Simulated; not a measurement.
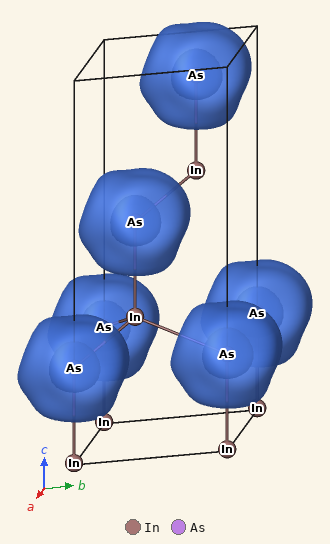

*InAs. Isosurface of the electron localisation function at 0.55 (blue), seen slightly off an axis. Core shells and regions of very low density are left out. Sticks mark near contacts.*

Space group R3m (the run itself found P1); changed on purpose from its base cell (atoms moved at random by about 0.05 A).

Computed with an electronic-structure code, Kohn-Sham DFT of a periodic cell, r2SCAN0, built-in PAW.

In a PAW calculation such maps are meaningful between the atoms, not at the nuclei.

```
CELL_PARAMETERS angstrom
3.01800 0.00000 -3.01800
0.00000 -3.01800 3.01800
-6.03600 -6.03600 -6.03600
ATOMIC_POSITIONS crystal
In 0.33333 0.66667 0.67139
In 0.66667 0.33333 0.33806
In 0.00000 0.00000 0.00473
As 0.33247 0.66649 0.91943
As 0.66581 0.33316 0.58609
As 0.99914 0.99982 0.25276
```

> Identify the bonds, lone pairs and shells in this picture.

The ELF exceeds this value in three regions on As in which the atom's valence shell and bonds are merged, counted in one cell of 6 atoms. Regions shared between cells count once.

Values along some short contacts:
In–As (2.59 Å): the ELF peaks at about 0.80 between the atoms, as expected for localised, covalent bonding.

> Does the calculation give a band gap?

It is gapped, with a Kohn–Sham gap of 1.5 eV at the computed k-points (the band edges may lie off the mesh, which would make the gap smaller).

The run behind this (2 atoms in its input) took 68 s (wall time) on 2 threads of Intel Xeon Platinum 8259CL (Skylake/Cascade Lake), with a peak memory of 1.6 GiB. Command: `dft run input.yaml --threads 2 --pin off --max-ram 5632MiB --backend cpu --events-out ev --progress --plain --runs-dir out`. The host was shared, so the time is rough. The program was a development build.
